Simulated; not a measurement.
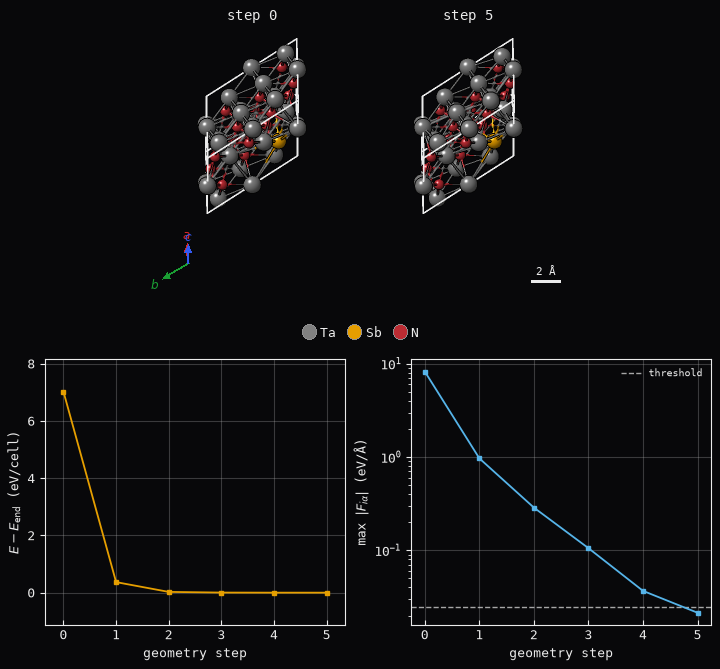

First and last geometry of a relaxation of a defect cell of composition Ta16SbN15, with the history of the run. Style: ball-and-stick. Shown: the cell of the calculation (origin shifted), from a free direction.

Case: Sb on a N site (c), charge +0, atoms relaxed at the host's cell.

These are results of DFT PBEsol, scalar-relativistic, plane waves, PAW, not measurements. Set-up: plane-wave cutoff 420 eV; k-point mesh 5 × 5 × 5; occupations gaussian; smearing width 0.1 eV; no spin polarisation; atoms relaxed in a fixed cell; force threshold 0.025 eV/Å; at most 45 steps.

### What do the curves and the structures tell?

It converged. Over 5 geometry steps the energy falls by 7.025 eV per cell of the calculation. Largest force component: 8.2 eV/Å at the start, 0.021 eV/Å at the end. The largest moves, 0.24 Å, are those of Ta atoms. Largest moves by element: Ta 0.24 Å, N 0.10 Å, Sb 0.02 Å. The lattice vectors keep their values. Among the contacts that change: Ta–Ta 2.889 → 3.212 Å, Ta–Ta 2.930 → 3.250 Å, Ta–Ta 2.930 → 3.166 Å, Sb–Ta 2.220 → 2.445 Å. Among the angles between lasting bonds that change: Ta–N–Ta 81.2° → 95.9°, Ta–N–Ta 81.2° → 91.8°, Ta–N–Ta 82.6° → 91.1°. The run took 6.3 min on 4 threads of Intel(R) Xeon(R) Platinum 8375C CPU @ 2.90GHz (Ice Lake) (shared host), peak memory 2.4 GiB.

```csv
step,"E − E(0), meV/atom","largest force component, eV/Å"
0,0.00,8.2483
1,-208.00,0.9675
2,-218.69,0.2868
3,-219.41,0.1054
4,-219.51,0.0367
5,-219.52,0.0214
```

Limits of the set-up: the periodic images lie only 7.6 Å apart, so the values are limited by the cell's size.
